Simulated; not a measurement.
This input was run:

```
crystal:
  lattice:
    - [0.0, 3.140227, 3.140227]
    - [3.140227, 0.0, 3.140227]
    - [3.140227, 3.140227, 0.0]
  atoms:
    - { symbol: Ba, position: [0.0, 0.0, 0.0] }
    - { symbol: F, position: [0.25, 0.25, 0.25] }
    - { symbol: F, position: [0.75, 0.75, 0.75] }
  symmetry: { tolerance: 0.0003 }
kpoints:
  mp_grid: { grid: [7, 7, 7], shift: [0, 0, 0] }
  band_path:
    path:
      - [0.0, 0.0, 0.0]
      - [0.5, 0.0, 0.5]
      - [0.625, 0.25, 0.625]
      - [0.375, 0.375, 0.75]
      - [0.0, 0.0, 0.0]
      - [0.5, 0.5, 0.5]
      - [0.5, 0.25, 0.75]
      - [0.5, 0.0, 0.5]
    npoints: 8
magnetization:
  spin_polarized: false
scf:
  occupations: { method: fermi_dirac }
  lower_state_search: "off"
  max_iter: 200
hamiltonian:
  pseudopotentials: { kind: paw }
  xc: r2scan
basis:
  ecutwfc: 500
  fft_grid_basis: typed
output:
  forces: true
  stress: true
  eigenvalues: true
  bader: true
  populations: true
  elf: true
  write_potential: true
  volumetric_format: npy
  dos:
    e_range: [-12, 8]
    de: 0.05
    projected: { site_lists: { Ba: [Ba], F: [F] } }
checkpoint:
  read: saved_state
```

Predict the main features of the band structure. The path is Γ–X–U–K–Γ–L–W–X.

The material is gapped. The gap along this path is 7.23 eV and indirect, from the valence-band top between K and Γ to the conduction-band bottom at Γ; the smallest direct gap is 7.32 eV, at Γ. The top valence band spans 0.2 eV and the lowest conduction band 2.5 eV; the flat valence band points to heavy, poorly mobile holes. The direct gaps are 8.12 eV at W, 7.32 eV at Γ and 8.09 eV at K.

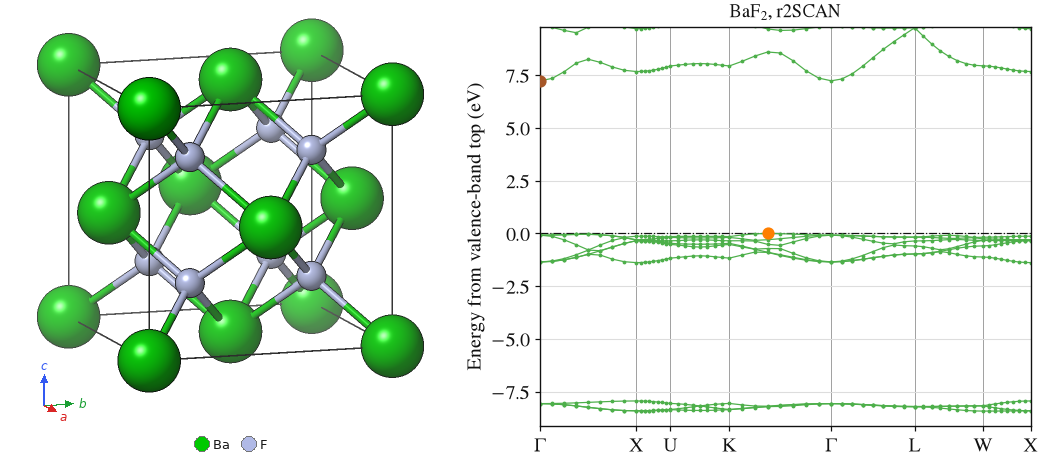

Band structure, beside the structure. Energies are counted from the top of the valence band. The path runs straight from each named point to the next.

Simulated data, not a measurement (program: the program).

Cost: the run behind this (3 atoms in its input) took 16 s (wall time) on one thread (processor not recorded). The program was a development build.
